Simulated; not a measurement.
Take the following structure.

```
CELL_PARAMETERS angstrom
3.97381 0.00000 0.00000
-1.98690 3.44142 0.00000
0.00000 0.00000 20.76823
ATOMIC_POSITIONS crystal
Te 0.00000 0.00000 0.90463
Te 0.33333 0.66667 0.76204
Pt 0.66667 0.33333 0.96392
Pt 0.66667 0.33333 0.70274
Te 0.66667 0.33333 0.23796
Te 0.00000 0.00000 0.09537
Pt 0.33333 0.66667 0.29726
Pt 0.33333 0.66667 0.03608
Te 0.33333 0.66667 0.57130
Te 0.66667 0.33333 0.42870
Pt 0.00000 0.00000 0.63059
Pt 0.00000 0.00000 0.36941
```

### Give a crystallographic description of this input.

The formula is TePt. Its lattice is rhombohedral (trigonal R), its space group R-3m (No. 166). Content of the cell: 6 Te, 6 Pt (Z = 6). Each Te has three Pt in a trigonal pyramidal arrangement at 2.60 Å. Pt is linked to three Te in a trigonal pyramidal arrangement at 2.60 Å. Some metal-metal contacts may not be counted. The contacts within bonding distance build TePt layers parallel to (001).

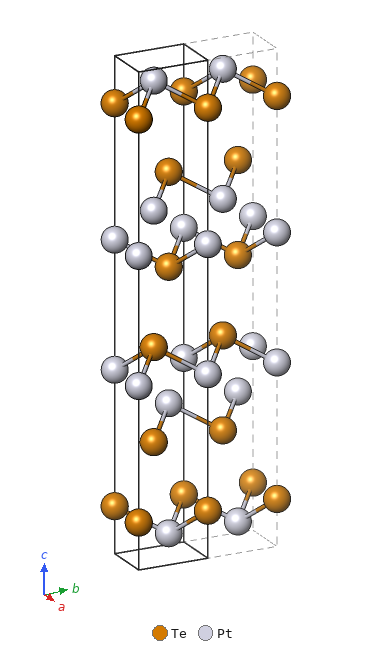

An orthographic ball-and-stick view of the structure, slightly off an axis. The picture spans 1×2×1 cells, one conventional unit cell being drawn with solid lines.

Provenance: a structure listed in the Materials Project. Earlier steps of the study may have refined or changed the cell and positions. It was run through an electronic-structure code as a DFT input.

Run time: the run behind this (4 atoms in its input) took 8.4 min (wall time) on one thread of Arm Neoverse V1, with a peak memory of 1.7 GiB. Launch command: `dft run input.yaml --threads 1 --pin off --max-ram 4096MiB --backend cpu --events-out ev --progress --plain --runs-dir out`. The host was shared, and the program was a development build.
